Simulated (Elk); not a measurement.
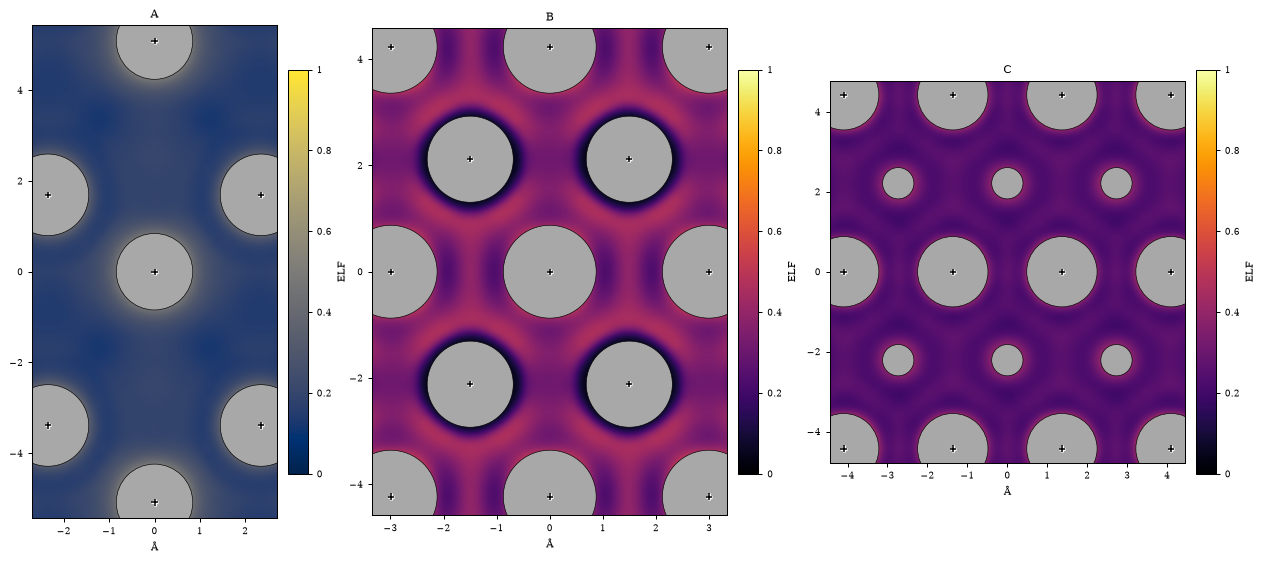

The electron localisation function of 3 systems, each on a plane through atoms (crosses mark nuclei in the plane; grey discs cover the cores).

The calculation used Elk 11.2.3 (patched build), Kohn-Sham DFT of a periodic cell, PBEsol, APW+lo converged.

System 1: AgAu, the (110) plane of the conventional cell. Space group P-6m2; a structure from a database of computed crystals, not necessarily the ambient phase.

```
CELL_PARAMETERS angstrom
2.93517 0.00000 0.00000
-1.46758 2.54193 0.00000
0.00000 0.00000 4.69691
ATOMIC_POSITIONS crystal
Au 0.66667 0.33333 0.00000
Ag 0.00000 0.00000 0.50000
```

System 2: AlIr, the (110) plane of the conventional cell. Space group Pm-3m; a structure from a database of computed crystals, not necessarily the ambient phase.

```
Ir Al
1.0
     2.99455    0.00000    0.00000
     0.00000    2.99455    0.00000
     0.00000    0.00000    2.99455
Ir Al
1 1
Direct
  0.50000 0.50000 0.50000
  0.00000 0.00000 0.00000
```

System 3: Rh, the (100) plane of the conventional cell. Space group P6₃/mmc; a structure from a database of computed crystals, not necessarily the ambient phase.

```cif
data_structure
_symmetry_space_group_name_H-M 'P 1'
_symmetry_Int_Tables_number 1
_cell_length_a 2.7310
_cell_length_b 2.7310
_cell_length_c 4.4285
_cell_angle_alpha 90.000
_cell_angle_beta 90.000
_cell_angle_gamma 120.000
_cell_volume 28.60
loop_
_atom_site_label
_atom_site_type_symbol
_atom_site_fract_x
_atom_site_fract_y
_atom_site_fract_z
_atom_site_occupancy
Rh1 Rh 0.33333 0.66667 0.25000 1
Rh2 Rh 0.66667 0.33333 0.75000 1
```

Match each panel to its system.

Panel A is system 1, AgAu: the plane holds Au and Ag. Ag–Au (2.90 Å): the ELF is about 0.20 at the midpoint; no localised pair shows between them. Panel B is system 2, AlIr: the plane holds Ir and Al. Al–Ir (2.59 Å): the ELF is about 0.45 at the midpoint. Panel C is system 3, Rh: the plane holds Rh. Rh–Rh (2.73 Å): the ELF is about 0.25 at the midpoint; no shared electron pair shows on this line.

Timing: 3 timed runs behind this (PBEsol single point; inputs of 2 atoms) took 42 s to 4.7 min of wall time each, on 2 threads of Arm Neoverse V2. Launch command: `OMP_NUM_THREADS=2 elk`. The hosts were shared, so the times are rough.
